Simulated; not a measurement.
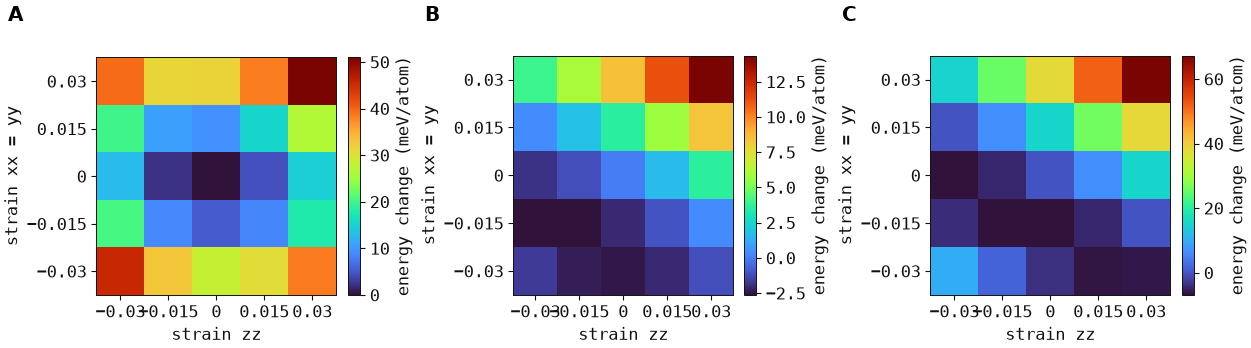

Each panel shows the map of the energy change over strain zz and strain xx = yy for one of these solids: Li, Fm-3m (No. 225), 21.4 Å³/atom; YTe, Fm-3m (No. 225), 28.3 Å³/atom; ZnAg, Pm-3m (No. 221), 15.7 Å³/atom.

Method: biaxial strain in the xy plane and strain along z of a crystal, fractional coordinates fixed, by plane-wave density functional theory with PAW datasets, free energies less that of the undisturbed cell, pressure positive in compression. Level: PBEsol, no spin polarisation.

**Match the panels to the solids.**

A is YTe (energy change from 0.00 meV/atom to 50.96 meV/atom); B is Li (energy change from −2.63 meV/atom to 14.35 meV/atom); C is ZnAg (energy change from −6.90 meV/atom to 67.25 meV/atom).

For Li, limits of the calculation: reference crystal is not relaxed.

For YTe, limits of the calculation: reference crystal is not relaxed.

For ZnAg, limits of the calculation: reference crystal is not relaxed.

Cost: 73 of the runs behind this (PBEsol single point) took 1.7 to 18 s of wall time each (median 8.7 s), on one thread of Arm Neoverse V1 or Arm Neoverse V2. The hosts were shared, and the program was a development build.
